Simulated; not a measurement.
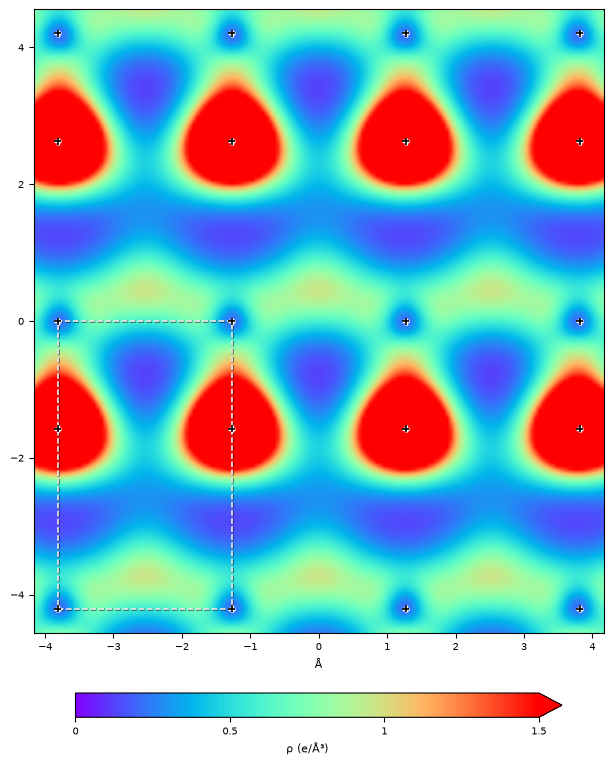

The valence charge density (pseudo) on a plane through atoms (crosses mark nuclei in the plane).

The calculation used DFT r2SCAN, scalar-relativistic, plane waves, PAW.

Candidates:
A. Si, a = 2.75 Å, b = 4.42 Å, c = 2.47 Å, α = 90.00°, β = 89.98°, γ = 89.99°. Space group Cmmm; a cell that goes back to a database of computed crystals (as listed there, or changed since), not necessarily the ambient phase.
B. SnO, a = 3.81 Å, b = 3.81 Å, c = 9.88 Å, α = 90.00°, β = 90.00°, γ = 90.00°. Space group P4/nmm; a cell that goes back to a database of computed crystals (as listed there, or changed since), not necessarily the ambient phase.
C. BN, a = 2.54 Å, b = 2.54 Å, c = 4.21 Å, α = 90.00°, β = 90.00°, γ = 120.00°. Space group P6₃mc; a cell that goes back to a database of computed crystals (as listed there, or changed since), not necessarily the ambient phase.

Question: Which candidate gave the map?

Answer: Candidate C: BN on the (100) plane of the conventional cell, which holds B and N. B–N (1.58 Å): ρ at the midpoint is about 1.4 e/Å³.

Wall-clock times: r2SCAN single point (4 atoms), 6.8 s on one thread; r2SCAN cell relaxation (2 runs), 1.9 to 3.8 min each on 1 to 2 threads. They ran on Arm Neoverse V1 or Arm Neoverse V2. This isn't a like-for-like benchmark. The hosts were shared, so the times are rough. The program was a development build.
